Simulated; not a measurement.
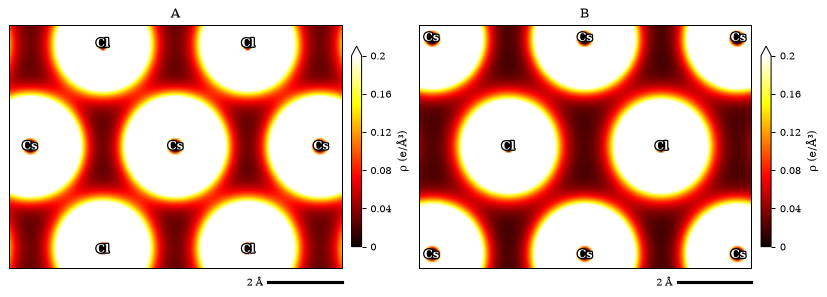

CsCl. The valence charge density (pseudo) of two cells that differ in size, on the (011) plane of each (indices in the axes of the calculation cell), at one length scale and on one colour scale: B has 36.5 Å³ an atom and A 31.2.

Space group Pm-3m.

All numbers below come from DFT r2SCAN, scalar-relativistic, plane waves, PAW.

Core electrons are frozen (PAW), and the valence fields are smoothed inside the atomic spheres.

What does the compression do to the bonding and the properties?

From the larger cell to the smaller, the shortest Cs–Cl contact goes from 3.62 to 3.44 Å, and the density at its midpoint from 0.06 to 0.09 e/Å³; the pressure goes from −0.5 to 3.3 GPa; the Kohn–Sham gap goes from 5.9 eV to 5.8 eV.

Of two timed runs behind this (r2SCAN single point; inputs of 2 atoms), the shorter took 3.2 s of wall time and the longer 3.7 s, on one thread of Arm Neoverse V2. The hosts were shared, so the times are rough. The program was a development build.
